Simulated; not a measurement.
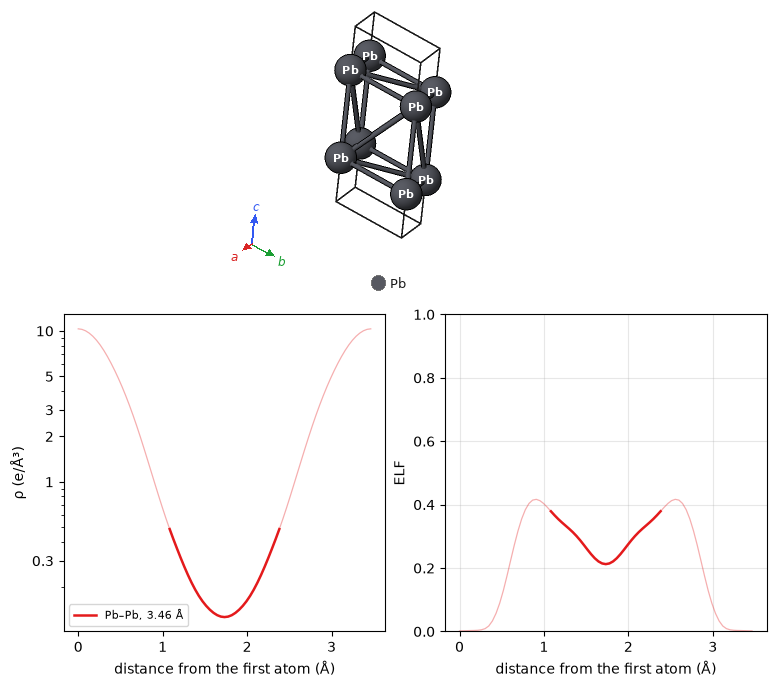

*Pb. Valence charge density (pseudo) and ELF along straight lines between neighbouring atoms. Thin, pale parts lie inside the atomic spheres. The structure is drawn too.*

Space group I4/mmm; a structure from a database of computed crystals, not necessarily the ambient phase; changed on purpose from its base cell (volume × 0.97, shape and atoms relaxed).

Theory: DFT PBE+D3(BJ), scalar-relativistic, plane waves, PAW.

Core electrons are frozen (PAW), and the valence fields are smoothed inside the atomic spheres.

```cif
data_structure
_symmetry_space_group_name_H-M 'P 1'
_symmetry_Int_Tables_number 1
_cell_length_a 3.4646
_cell_length_b 3.4646
_cell_length_c 6.9516
_cell_angle_alpha 120.011
_cell_angle_beta 120.011
_cell_angle_gamma 60.207
_cell_volume 59.08
loop_
_atom_site_label
_atom_site_type_symbol
_atom_site_fract_x
_atom_site_fract_y
_atom_site_fract_z
_atom_site_occupancy
Pb1 Pb 0.00000 0.00000 0.25000 1
Pb2 Pb 0.00000 0.00000 0.75000 1
```

**What can be read from the curves?**

Pb–Pb (3.46 Å): ρ at the midpoint is about 0.13 e/Å³; the ELF is about 0.20 at the midpoint; no shared electron pair shows on this line.

Run time: the PBE+D3(BJ) fixed-volume relaxation behind this (2 atoms in its input) took 50 s (wall time) on one thread of Arm Neoverse V1. Command: `dft run input.yaml --threads 1 --pin off --max-ram 2560MiB --backend cpu --events-out ev --progress --plain --runs-dir out`. The host was shared, so the time is rough. The program was a development build.
